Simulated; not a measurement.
## KCrO₂: single-point calculation

System: KCrO₂ (R-3m, 4 atoms in the cell).
Method: DFT, PBE+U, all-electron LAPW, scalar-relativistic, Ueff = 4 eV on Cr d, spin-polarised.

The structure derives from an entry of the Crystallography Open Database. It belongs to a series of runs on one base structure; here: U = 4 eV on Cr d, LAPW.

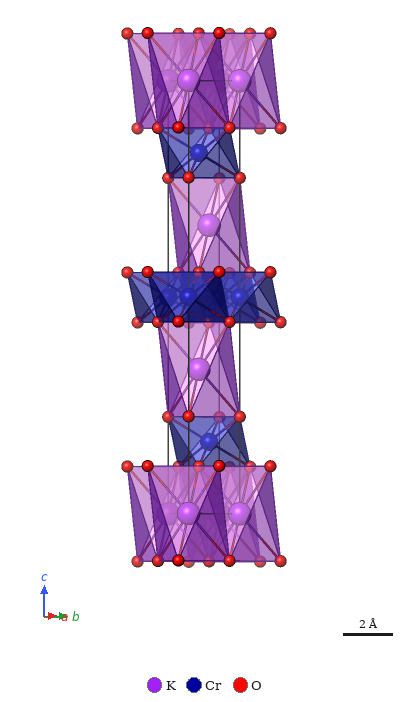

Figure 1. The structure as given in the input (polyhedral view of the cell 3 times as large as that of the calculation, set on its symmetry axes, seen at an oblique angle; polyhedra are completed across the faces of the cell).

### Results in brief

- outcome: converged
- space group (tolerance 0.01 Å): R-3m (166)
- electrons in bands: 53
- free energy: −49077.0908 eV
- Fermi energy: 12.014 eV
- gap on the k-point mesh: 3.09 eV
- net moment of the cell: 3.00 μB
- integrated absolute moment: 3.22 μB
- pressure: 6.27 GPa
- largest force (length of the vector): 0.110 eV/Å
- hardware: 2 threads of Arm Neoverse V1, 24 GiB of memory available, shared host
- wall time: 3.6 min (CPU time 7.2 min)
- peak memory: 2.4 GiB

### Input
```yaml
crystal:
  lattice:
    - [1.522125, 0.8787992785, 5.9640666667]
    - [-1.522125, 0.8787992785, 5.9640666667]
    - [0.0, -1.757598557, 5.9640666667]
  atoms:
    - { symbol: K, position: [0.0, 0.0, 0.0] }
    - { symbol: Cr, position: [0.5, 0.5, 0.5], spin: 3.0 }
    - { symbol: O, position: [0.2241, 0.2241, 0.2241] }
    - { symbol: O, position: [0.7759, 0.7759, 0.7759] }
magnetization:
  spin_polarized: true
kpoints:
  mp_grid: { grid: [13, 13, 13] }
scf:
  occupations: { method: fermi_dirac, width: 0.05 }
hamiltonian:
  xc: pbe
  pseudopotentials: { kind: all_electron, lapw: { basis_error: 0.001 } }
  hubbard: { sites: [{ species: Cr, l: d, u_eff: 4 }] }
output:
  forces: true
  stress: true
  eigenvalues: true
  hubbard: { sites: [{ species: Cr, l: d }] }
  populations: true
  dos: { projected: true, de: 0.1, e_range: [-10, 8] }
```

Launched with:
```bash
dft run input.yaml --threads 2 --pin off --max-ram 6144MiB --backend cpu --events-out ev --progress --plain --runs-dir out
```

### Output
```
K: projections on atomic orbitals take those of the free atom 1s2 2s2 2p6 3s2 3p6 4s1, of charge +0.00 (hamiltonian.pseudopotentials.projection_atoms)
Cr: projections on atomic orbitals take those of the free atom 1s2 2s2 2p6 3s2 3p6 3d5 4s1, of charge +0.00 (hamiltonian.pseudopotentials.projection_atoms)
O: projections on atomic orbitals take those of the free atom 1s2 2s2 2p4, of charge +0.00 (hamiltonian.pseudopotentials.projection_atoms)
LAPW: plane waves up to 10.098 Å⁻¹, error target 1.0e-3 eV per atom; small_component_spin mean_spin; O in spheres of 0.931 Å, 8 of its electrons in bands, Dirac shells []; K in spheres of 1.105 Å, 17 of its electrons in bands, Dirac shells []; Cr in spheres of 1.105 Å, 20 of its electrons in bands, Dirac shells [] (how accurate: hamiltonian.pseudopotentials.lapw.basis_error, Limitations)
Engine: dft, aarch64-unknown-linux-gnu
Pseudopotentials: kind: all_electron
Pseudopotential: K, LAPW, valence charge 17, lapw/all_electron/scalar/gaussian/K, Koelling and Harmon's equation, gaussian nucleus
Pseudopotential: Cr, LAPW, valence charge 20, lapw/all_electron/scalar/gaussian/Cr, Koelling and Harmon's equation, gaussian nucleus
Pseudopotential: O, LAPW, valence charge 8, lapw/all_electron/scalar/gaussian/O, Koelling and Harmon's equation, gaussian nucleus
Functional definition: PBE
  parameter kappa = 0.804
  parameter beta = 0.06672455060314922
  exchange = pbe_x(kappa = kappa, mu = beta*pi^2/3)
  correlation = pbe_c(beta = beta)
Crystal: 4 atoms, lattice volume = 47.867 Å³
Basis set: ecut = 388.5386008251056 eV, 811 PW (Γ), FFT grids on a1−a3, a2−a3, a3, exchange–correlation at level 2
Bands: 34, of which v1, the nominal top of the filled ones, is band 27 counted from 1 (26 counted from 0)
Symmetry: 12 space group operations
Space group: R-3m (ITA 166), of the structure as read, at distance tolerance 3.6e-5 Å
Magnetic group: BNS 166.97 (UNI 1327), of the structure as read, at distance tolerance 3.6e-5 Å
k-points: 231 of 2197
Non-local potential: K, projectors of the file, none
Non-local potential: Cr, projectors of the file, none
Non-local potential: O, projectors of the file, none
Initial density: superposition of atomic densities (chi_scale 0.1, normalization cell, long waves kept (reshape's long-wave potential 0.36 eV rms))
Starting moments: Σ|m| = 3 μB on 1 of 4 sites
Initial wavefunctions: plane waves of lowest kinetic energy (no species holds an atomic orbital)
Functional: x = pbe(κ = 0.804, μ = 0.2195149727645171), c = pbe(β = 0.06672455060314922)
iter 1 solved again at ethr=2.39e-2 eV; its pass at ethr=1.00e-1 eV (dr2=1.27e1 eV) is discarded
SCF iter   1: F=—  HF=-49082.162986 eV  |F-HF|=—  |Δ(HF+E_count)|=         —  Δρ=7.88e-2 (↑6.95e-2 ↓7.88e-2)  dr2=1.27e1  dr2_m=5.05e-2  M=3.000 μB ∫|m|=3.118 μB  β_m=1.00  ethr=2.39e-2  ⟨swp⟩=2.0  Hψ=95303  notcnv=0
preconditioner: auto → Resta (q_TF=auto, 2.775 Å⁻¹)  ε∞=4.0  [insulator: Δε(μ)=0.858 eV  Ē_g=15.570 eV  σ=0.050 eV  W_gap=1.00  n_scr=22 (ndim 8)  ℏωp=26.8 eV  f_vac=0.000  D(μ)=0.00/eV (n_scr^D=0)  ε∞_Penn≈4.0]
spin=Collinear: Resta preconditioning applied to the charge; magnetization (m = ρ↑ − ρ↓) channel mixes plain (no charge-response kernel on spin).
iter 2 solved again at ethr=2.34e-3 eV; its pass at ethr=2.39e-2 eV (dr2=1.24e0 eV) is discarded
SCF iter   2: F=—  HF=-49076.908435 eV  |F-HF|=—  |Δ(HF+E_count)|=    5.25e0  Δρ=2.98e-2 (↑1.69e-2 ↓2.98e-2)  dr2=1.24e0  dr2_m=5.88e-2  M=3.000 μB ∫|m|=3.373 μB  β_m=1.00  ethr=2.34e-3  ⟨swp⟩=2.0  Hψ=79142  notcnv=0
SCF iter   3: F=—  HF=-49076.999970 eV  |F-HF|=—  |Δ(HF+E_count)|=   9.15e-2  Δρ=1.54e-2 (↑1.44e-2 ↓1.54e-2)  dr2=6.32e-1  dr2_m=4.80e-4  M=3.000 μB ∫|m|=3.391 μB  β_m=1.00  ethr=2.34e-3  ⟨swp⟩=2.0  Hψ=45765  notcnv=0
SCF iter   4: F=—  HF=-49076.980944 eV  |F-HF|=—  |Δ(HF+E_count)|=         —  Δρ=3.65e-3 (↑3.65e-3 ↓3.30e-3)  dr2=3.08e-2  dr2_m=8.75e-5  M=3.000 μB ∫|m|=3.374 μB  β_m=0.30  ethr=1.19e-3  ⟨swp⟩=3.0  Hψ=48465  notcnv=0
Mixer restart at iter 4: flushing history
the basis was enlarged: its passes take 1.4 MiB over the memory plan, 2 of 2 planned eigensolver slots
spin-set hold released at iteration 4 (site moments contracting): the magnetisation degrees of freedom join the quasi-Newton model from the next iteration; the mixer history was flushed
SCF iter   5: F=—  HF=-49077.025910 eV  |F-HF|=—  |Δ(HF+E_count)|=   4.50e-2  Δρ=2.93e-3 (↑2.93e-3 ↓2.49e-3)  dr2=2.03e-2  dr2_m=1.51e-4  M=3.000 μB ∫|m|=3.356 μB  β_m=0.62  ethr=5.82e-5  ⟨swp⟩=2.0  Hψ=45379  notcnv=0  defer=1
SCF iter   6: F=—  HF=-49077.092351 eV  |F-HF|=—  |Δ(HF+E_count)|=   6.64e-2  Δρ=4.01e-3 (↑4.01e-3 ↓1.09e-3)  dr2=1.69e-2  dr2_m=1.18e-3  M=3.000 μB ∫|m|=3.273 μB  β_m=0.54  ethr=3.84e-5  ⟨swp⟩=2.0  Hψ=48283  notcnv=0  defer=1
SCF iter   7: F=—  HF=-49077.089142 eV  |F-HF|=—  |Δ(HF+E_count)|=   3.21e-3  Δρ=1.23e-3 (↑1.23e-3 ↓1.12e-3)  dr2=6.87e-4  dr2_m=4.47e-4  M=3.000 μB ∫|m|=3.266 μB  β_m=0.70  ethr=3.20e-5  ⟨swp⟩=2.1  Hψ=46335  notcnv=0  defer=1
SCF iter   8: F=—  HF=-49077.090884 eV  |F-HF|=—  |Δ(HF+E_count)|=   1.74e-3  Δρ=1.38e-3 (↑1.38e-3 ↓2.14e-4)  dr2=1.39e-3  dr2_m=1.98e-4  M=3.000 μB ∫|m|=3.242 μB  β_m=0.85  ethr=1.30e-6  ⟨swp⟩=3.0  Hψ=47878  notcnv=0  defer=1
SCF iter   9: F=—  HF=-49077.090857 eV  |F-HF|=—  |Δ(HF+E_count)|=   2.66e-5  Δρ=2.40e-4 (↑2.19e-4 ↓2.40e-4)  dr2=1.33e-4  dr2_m=7.59e-7  M=3.000 μB ∫|m|=3.226 μB  β_m=0.87  ethr=1.30e-6  ⟨swp⟩=3.0  Hψ=47958  notcnv=0
SCF iter  10: F=—  HF=-49077.090805 eV  |F-HF|=—  |Δ(HF+E_count)|=   5.26e-5  Δρ=2.40e-5 (↑1.73e-5 ↓2.40e-5)  dr2=5.81e-7  dr2_m=8.88e-8  M=3.000 μB ∫|m|=3.224 μB  β_m=0.93  ethr=2.51e-7  ⟨swp⟩=2.1  Hψ=45078  notcnv=0
SCF iter  11: F=—  HF=-49077.090805 eV  |F-HF|=—  |Δ(HF+E_count)|=   4.82e-7  Δρ=1.71e-5 (↑1.71e-5 ↓5.24e-6)  dr2=2.05e-7  dr2_m=2.28e-8  M=3.000 μB ∫|m|=3.224 μB  β_m=0.85  ethr=1.10e-9  ⟨swp⟩=3.0  Hψ=48380  notcnv=0
SCF iter  12: F=-49077.090805 eV  HF=-49077.090805 eV  |F-HF|=4.76e-9  |Δ(HF+E_count)|=   2.37e-7  Δρ=3.42e-6 (↑3.42e-6 ↓1.26e-6)  dr2=7.60e-9  dr2_m=1.35e-9  M=3.000 μB ∫|m|=3.224 μB  ethr=3.87e-10  ⟨swp⟩=2.5  Hψ=45431  notcnv=0
SCF 1 converged in 12 iterations: F = -49077.090805 eV  dr2 = 7.60e-9
```

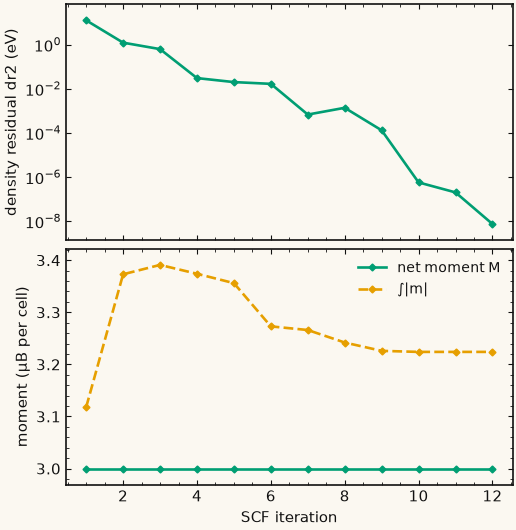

Figure 2. Convergence of the self-consistent field: density residual dr2 and magnetic moment against the SCF iteration. The residual comes down, with one marked jump up, by a factor of about 2, at step 8. The net moment stays at 3.0 μB per cell.

```
the search or the solves at the SCF's close seem to have found levels that the self-consistency loop had missed (the run counts 1). By its estimate they hold under 1e-12 electrons; where the run keeps them, the occupations were computed again with them
SCF converged after 12 iterations
Magnetization: 3.0000 μB (28.0000 up, 25.0000 down)
Absolute magnetization: 3.2239 μB (∫|ρ↑−ρ↓|)
Spin contamination: 0.0354 ħ² per cell (⟨S²⟩ above its minimum at these occupations)
Per-site moments (μB) at R_I (Å): [(0.0002370967731835094, 1.1050738106274696), (2.799086437824034, 1.1050738106274696), (-0.04037940930724648, 0.9308859573749009), (-0.04037940930724648, 0.9308859573749009)]
Free energy (F): -49077.090805 eV
Harris-Foulkes:  -49077.090805 eV  (|F-HF|=4.76e-9)
Internal energy: -49077.090805 eV  (E = F + TS)
E sigma→0 (E₀):  -49077.090805 eV
Fermi energy:    12.013615 eV
--- Per-component energies (eV) ---
  E_band       = -7785.954045
  E_kinetic    = 49523.085511
  E_xc         = -2707.828882
  E_hubbard    = 2.065413  (on-site DFT+U / exact-exchange correction)
  E_vhub       = -4.509751  (the Hubbard potential's part of the band-sum identity)
  E_electrostatic = -95894.412847  (all electrons and nuclei)
  E_smearing   = -0.000000  (= −TS)
  E_closure    = 0.000000  (closes the sum)
  E_atoms      = -49051.642056  (free atoms, spherical and without spin; not in F)
  Σ components = -49077.090805   (vs F -49077.090805, Δ=0.00e0)
  Basis errors (estimates in eV, not in F): energy 4.2e-4 per atom: plane waves 3.7e-4 (2.1e-4 summed), levels above the bands 4.0e-61, relativity 5.6e-8, radial functions 5.2e-5, core shells 2.2e-7; eigenvalues (radial functions only) 1.9e-5; not estimated: angular momenta, meshes, grids; target (lapw.basis_error) 1.0e-3; muffin-tin radii O 0.931 Å, K 1.105 Å, Cr 1.105 Å
--- Forces (eV/Å), atoms counted from 1 ---
  atom   1  K     -0.00000000     0.00000000    -0.00000000
  atom   2  Cr    -0.00000000     0.00000000     0.00000000
  atom   3  O     -0.00000000     0.00000000     0.11017427
  atom   4  O      0.00000000    -0.00000000    -0.11017427
  max |Σ_I F_I| component: 1.48e-30 eV/Å
--- Stress (GPa, compression-positive) ---
        7.729898       0.000000      -0.000000
        0.000000       7.729898      -0.000000
       -0.000000       0.000000       3.364005
  P = ⅓ Tr σ = 6.2746 GPa (62.746 kbar)
--- Band table (eV; the first three rows and the last of 462) ---
  k-point 0 ↑: bands = ["-547.7554", "-547.7554", "-547.7359", "-493.8995", "-493.8995", "-336.7628", "-263.4735", "-263.4735", "-263.4315", "-61.8000", "-33.1145", "-33.0429", "-33.0429", "-19.3640", "-7.4313", "-6.4483", "-2.1723", "-1.8151", "-1.8151", "4.7648", "6.3674", "6.3674", "8.5507", "8.5507", "9.4168", "9.5608", "9.5608", "10.0866", "14.3905", "14.3905", "14.5548", "16.8162", "18.7733", "18.7733"]
  k-point 1 ↑: bands = ["-547.7554", "-547.7554", "-547.7359", "-493.8995", "-493.8994", "-336.7628", "-263.4735", "-263.4735", "-263.4315", "-61.7983", "-33.1132", "-33.0508", "-33.0447", "-19.3404", "-7.3813", "-6.4287", "-2.1843", "-1.9430", "-1.8420", "4.8683", "6.2774", "6.4360", "8.3773", "8.3872", "9.3400", "9.4676", "9.6647", "10.2017", "14.2590", "14.3779", "14.8267", "17.0338", "18.2941", "18.9481"]
  k-point 2 ↑: bands = ["-547.7554", "-547.7554", "-547.7359", "-493.8995", "-493.8993", "-336.7628", "-263.4735", "-263.4735", "-263.4315", "-61.7942", "-33.1096", "-33.0726", "-33.0495", "-19.2742", "-7.2393", "-6.3793", "-2.2921", "-2.2004", "-1.9155", "5.1420", "6.0553", "6.6358", "7.8116", "8.0539", "9.1498", "9.5360", "9.8134", "10.3040", "13.9468", "14.3539", "15.4942", "17.4607", "17.9079", "19.4632"]
  k-point 230 ↓: bands = ["-546.8732", "-546.8732", "-546.8073", "-493.9334", "-493.9334", "-336.7628", "-263.4736", "-263.4736", "-263.4323", "-58.7000", "-30.0531", "-30.0461", "-29.9897", "-19.3314", "-7.5529", "-6.1277", "-2.3537", "-1.9335", "-1.8408", "6.9469", "7.2804", "7.4950", "8.8180", "9.2217", "9.3484", "14.8889", "15.0504", "15.2775", "15.4408", "16.0652", "16.1788", "18.3392", "18.3930", "18.5797"]
Occupation matrices written to [file]
--- Löwdin populations: 4 sites ---
  site symbol       q [e]    m [muB]
     0      K     18.1789     0.0130
     1     Cr     22.7380     3.0191
     2      O      8.9347    -0.0367
     3      O      8.9347    -0.0367
  spilling = 0.003622 (of n_electrons = 59.000000)
--- Occupation matrices: 1 shell (run DFT+U table (ortho-atomic); ε = 4.40e-3) ---
  Cr1 d_3D: site group D3d (-3m)
  Cr1 d_3D up     Tr n = 3.6483  λ = 0.339 0.339 0.990 0.990 0.990  [2× xz 0.30 Eg(1.00) | 3× z2 0.33 Eg(0.67)]
  Cr1 d_3D dn     Tr n = 0.6720  λ = 0.072 0.075 0.075 0.225 0.225  [3× z2 0.33 Eg(0.67) | 2× xz 0.29 Eg(1.00)]
  Tr n, λ and their labels are of the run-group-symmetrised matrices; stabiliser: 12 of 24 elements of G0×{1,Θ} (closed), max defect 2.2e-15 at τ = 9.3e-4
```

### File occupations.tsv
```
# site	symbol	l	channel	k	occupation	cluster	real_ylm_label	real_ylm_weight	cubic_label	cubic_weight	pseudocubic_irrep	site_irrep	w_site_irrep	cell_site_irrep	w_cell_site_irrep
# projection_atom_K: 1s2 2s2 2p6 3s2 3p6 4s1
# projection_atom_Cr: 1s2 2s2 2p6 3s2 3p6 3d5 4s1
# projection_atom_O: 1s2 2s2 2p4
# site_irrep/w_site_irrep = the cluster's dominant irrep under the shell's site group (Mulliken, in the setting of the per-shell frame z, x; double-valued rows on a spinor block under rep=spin_orbital) and its weight, the cluster's purity; - without a site group
# cell_site_irrep/w_cell_site_irrep = the same under the site's group on the run's cell, the crystal's operations that keep its lattice, with its own per-shell comment where it differs; - as there, and where that group is no smaller or either group is refused
# per-shell comment: orbit = the lowest-index site symmetry-equivalent to the shell's (equal orbit: frames transported one onto the other, site_irrep comparable row by row); site group = Schoenflies (Hermann-Mauguin) with its order |G| and the Cartesian reference frame z, x its Mulliken setting refers to; rep = the representation it acts by
# run-wide comments: labels = the matrices that occupation, Tr n and the labels are of; stabiliser = how many of the operations of the cell's group, counted once without and once with time reversal, leave the matrices, ahead of any post-hoc average, as they are within tolerance, on spinors without spin-orbit coupling up to a turn of all spins (closed: these form a group); max_defect = the most by which one of these changes a shell's matrix (Frobenius norm, both spins together: an unpolarised matrix counts once for each spin)
# basis = run DFT+U table (ortho-atomic)
# labels = run-group-symmetrised matrices
# epsilon = 4.400790e-3 provisional = false under_converged = false
# stabiliser = 12/24 closed max_defect = 2.173612e-15 tolerance = 9.335485e-4
# site 1 Cr l=2_3D: orbit=1, site group D3d (-3m), |G|=12, z=[0.000000, 0.000000, 1.000000], x=[1.000000, 0.000000, 0.000000], rep=spin
1	Cr	2_3D	up	0	0.339251	0	xz	0.3028	xz	0.3028	-	Eg	1.0000	-	-
1	Cr	2_3D	up	1	0.339251	0	xz	0.3028	xz	0.3028	-	Eg	1.0000	-	-
1	Cr	2_3D	up	2	0.989797	1	z2	0.3333	z2	0.3333	-	Eg	0.6667	-	-
1	Cr	2_3D	up	3	0.989797	1	z2	0.3333	z2	0.3333	-	Eg	0.6667	-	-
1	Cr	2_3D	up	4	0.990177	1	z2	0.3333	z2	0.3333	-	Eg	0.6667	-	-
# Tr n = 3.648271
1	Cr	2_3D	dn	0	0.071652	0	z2	0.3333	z2	0.3333	-	Eg	0.6667	-	-
1	Cr	2_3D	dn	1	0.075445	0	z2	0.3333	z2	0.3333	-	Eg	0.6667	-	-
1	Cr	2_3D	dn	2	0.075445	0	z2	0.3333	z2	0.3333	-	Eg	0.6667	-	-
1	Cr	2_3D	dn	3	0.224717	1	xz	0.2894	xz	0.2894	-	Eg	1.0000	-	-
1	Cr	2_3D	dn	4	0.224717	1	xz	0.2894	xz	0.2894	-	Eg	1.0000	-	-
# Tr n = 0.671975
```

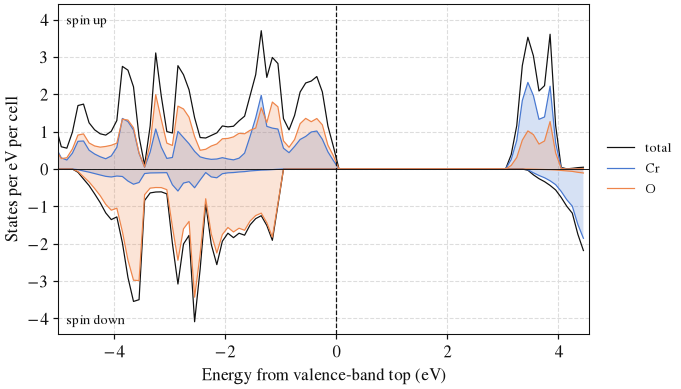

Figure 3. Density of states (projected on atomic shells), with energies from the valence-band top. There is a gap of 3.09 eV on the k-point mesh.

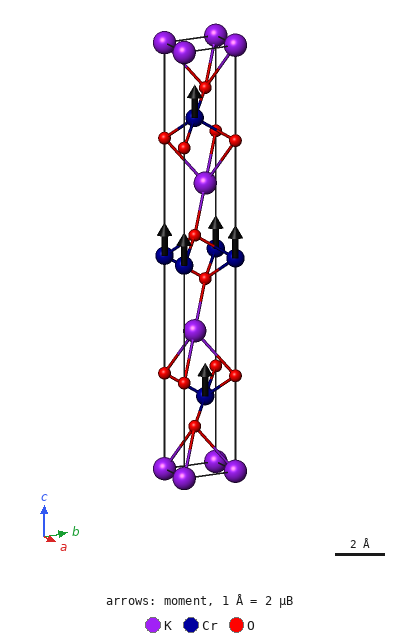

Figure 4. Magnetic moments of the sites as black arrows (ball-and-stick view of the cell 3 times as large as that of the calculation, set on its symmetry axes, seen slightly off an axis); small moments hardly show. The run is collinear, so the axis drawn is arbitrary. Site moments: Cr2 (2.80 μB). They are counted near the atoms and needn't add up to the moment of the cell. Atoms are counted from 1 in the order of the input.

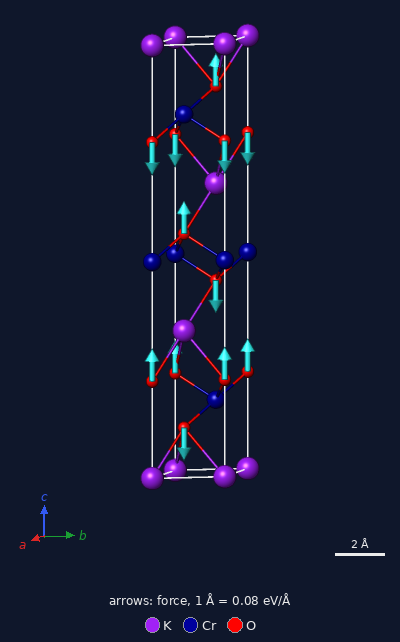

Figure 5. Forces on the atoms as teal arrows (ball-and-stick view of the cell 3 times as large as that of the calculation, set on its symmetry axes, seen slightly off an axis). The largest act on O3, O4 (0.11 eV/Å). Atoms are counted from 1 in the order of the input and aren't labelled in the picture. The geometry is not a stationary point of this energy.
